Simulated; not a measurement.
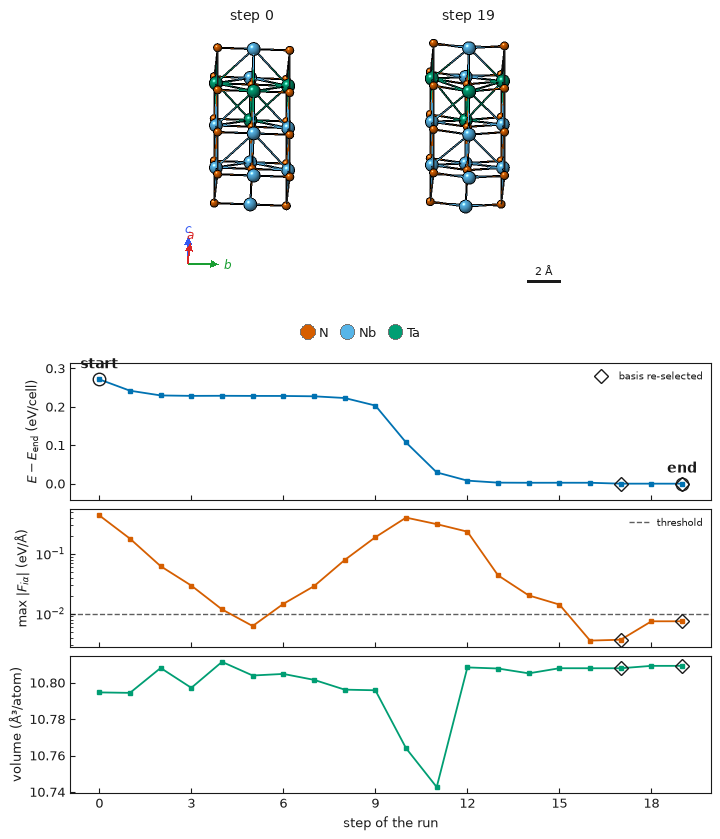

First and last geometry of a relaxation of a crystal of TaNb2N3 (set up in Pmmn), with the history of the run. Style: ball-and-stick. Shown: the cell of the calculation, from a free direction.

Case: superlattice of 4 and 2 planes along [1 1 0].

Method: DFT PBE, scalar-relativistic, plane waves, PAW. Settings: plane-wave cutoff 420 eV; k-point mesh 12 × 8 × 4; occupations gaussian; smearing width 0.1 eV; no spin polarisation; cell and atoms relaxed; force threshold 0.01 eV/Å; at most 45 steps.

Read the history and describe the run.

It converged. After 17 accepted moves (19 points after the start) the energy has fallen by 0.272 eV per cell of the calculation. The largest force component goes from 0.44 to 0.0075 eV/Å. Pressure: −0.01 GPa at the start and −0.02 GPa at the end. The SCF was repeated twice at an unchanged geometry on a basis and grid sized afresh for the cell, which shifted the energy by 2.4 meV per cell of the calculation at most. The largest moves relative to the cell, 0.17 Å, are those of N atoms. Largest moves by element: N 0.17 Å, Ta 0.16 Å, Nb 0.16 Å. The drawn cell changes as follows: a 3.125 → 3.107 Å (−0.6 %), b 4.420 → 4.345 Å (−1.7 %), c 9.376 → 9.606 Å (+2.4 %); the volume changes by +0.1 %. Among the contacts that change: Ta–Ta 3.125 → 3.292 Å, Nb–Ta 3.125 → 2.964 Å, Nb–Nb 3.125 → 3.285 Å, Nb–Nb 3.125 → 2.966 Å. Bond angles that change, for instance: Ta–N–Ta 180.0° → 162.8°, Nb–N–Nb 180.0° → 165.1°, Nb–N–Nb 180.0° → 165.9°. The space group stays Pmmn (No. 59). The run took 7.9 min on 2 threads of Intel(R) Xeon(R) Platinum 8488C (Sapphire Rapids), with other jobs on the host, peak memory 0.96 GiB.
